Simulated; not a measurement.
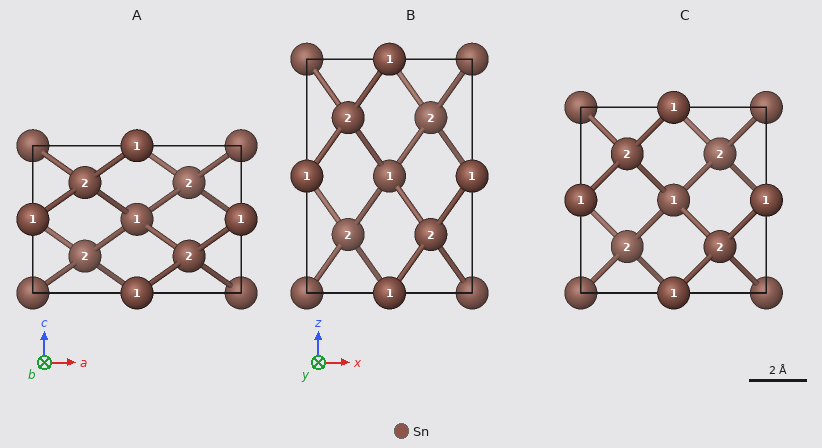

Crystalline Sn (Fd-3m): the ratio of the cell's length along z to its lengths across, counted as 1 for the reference, is changed at fixed volume (a tetragonal or Bain path), with the atoms kept at their fractional coordinates. x, y and z are the Cartesian axes of the input. The picture is a ball-and-stick view of the conventional cell (4 times the calculation's cell), seen along the b axis. Lengths and directions refer to the drawn axes.

Method: DFT PBEsol, scalar-relativistic, plane waves, PAW. Settings: plane-wave cutoff 420 eV; k-point mesh 18 × 18 × 18; occupations gaussian; smearing width 0.15 eV; no spin polarisation. Energies (free energies at the smearing named) are counted from the relaxed crystal.

Rank the frames from lowest to highest energy.

Lowest first: C (the relative ratio 1.00, 0.0 meV/atom), A (the relative ratio 0.707, 141.3 meV/atom), B (the relative ratio 1.414, 257.1 meV/atom). Over the whole scan: the lowest computed point lies at the relative ratio 1.00 (0.0 meV/atom). At the ends of the scan the energy is 141.3 meV/atom (0.707) and 257.1 meV/atom (1.414). The distortion takes the space group from Fd-3m to I4_1/amd. At the relative ratio 1.414 the cell of the drawing goes a 6.542 → 5.828 Å, b 6.542 → 5.828 Å, c 6.542 → 8.241 Å.

Timing: 6 of the runs behind this (PBEsol single point; inputs of 2 atoms) took 21 to 51 s of wall time each (median 41 s), on one thread of Intel Xeon Platinum 8259CL (Skylake/Cascade Lake). Launch command: `dft run input.yaml --threads 1 --pin off --max-ram 2560MiB --backend cpu --events-out ev --progress --plain --runs-dir out`. The hosts were shared, and the program was a development build.
